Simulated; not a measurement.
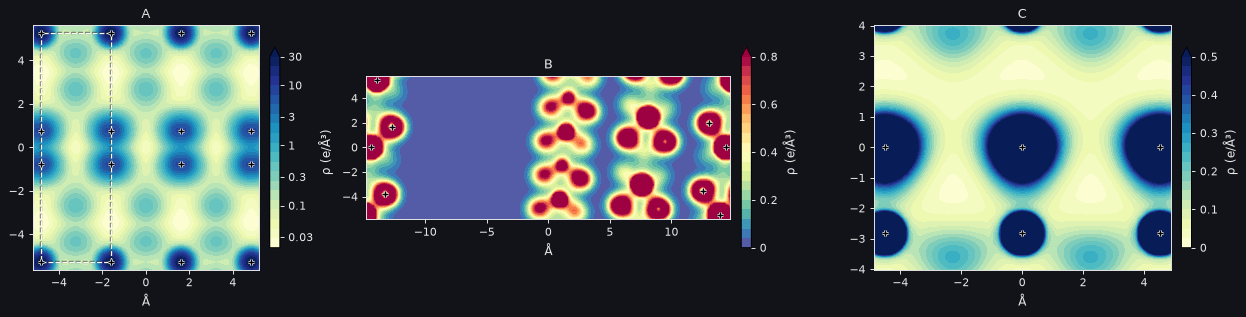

The valence charge density (pseudo) of 3 systems, each on a plane through atoms (crosses mark nuclei in the plane).

Computed with Kohn-Sham DFT of a periodic cell, r2SCAN, built-in PAW.

System 1: MgO2, the (100) plane of the conventional cell. Space group R-3m; a cell that goes back to a database of computed crystals (as listed there, or changed since), not necessarily the ambient phase; not relaxed (largest force 0.3 eV/Å); computed pressure about −8 GPa in this cell.

System 2: MgTe, the (010) plane of the conventional cell. Space group P6₃mc.

```xyz
4
Lattice="4.5200 0.0000 0.0000 -2.2600 3.9144 0.0000 0.0000 0.0000 7.3300" Properties=species:S:1:pos:R:3 pbc="T T T"
Te    2.2600    1.3048    6.4870
Te    0.0000    2.6096    2.8220
Mg    2.2600    1.3048    3.6650
Mg    0.0000    2.6096    0.0000
```

System 3: WS2, the (111) plane of the conventional cell. Space group P-6m2; a cell that goes back to a database of computed crystals (as listed there, or changed since), not necessarily the ambient phase.

```
W S
1.0
     3.18147    0.00000    0.00000
    -1.59073    2.75523    0.00000
     0.00000    0.00000   28.69638
W S
3 6
Direct
  0.66667 0.33333 0.27225
  0.66667 0.33333 0.72775
  0.00000 0.00000 0.49999
  0.66667 0.33333 0.44565
  0.00000 0.00000 0.21792
  0.00000 0.00000 0.67341
  0.66667 0.33333 0.55434
  0.00000 0.00000 0.32660
  0.00000 0.00000 0.78208
```

Question: Which map belongs to which system?

Answer: Panel A is system 1, MgO2: the plane holds Mg and O. O–O (1.50 Å): the density is about 1.6 e/Å³ at the midpoint. Panel B is system 3, WS2: the plane holds W and S. W–S (2.41 Å): ρ is about 0.63 e/Å³ halfway. Panel C is system 2, MgTe: the plane holds Te and Mg. Mg–Te (2.82 Å): the density is about 0.3 e/Å³ at the midpoint, with its minimum of 0.18 e/Å³ about 1.1 Å from Mg.

Wall-clock times: r2SCAN single point (3 atoms), 5.3 s on one thread of Intel Xeon at 2.3 GHz; r2SCAN band structure (4 atoms), 91 s on one thread of Intel Xeon at 2.3 GHz; r2SCAN cell relaxation (9 atoms), 2.7 min on 4 threads of Intel Xeon at 2.5 GHz (Skylake/Cascade Lake). Launch command of the longest: `dft run input.yaml --threads 4 --pin off --max-ram 11264MiB --backend cpu --events-out ev --progress --plain --runs-dir out`. The times give a sense of scale, and aren't a controlled comparison. The hosts were shared, and the program was a development build.
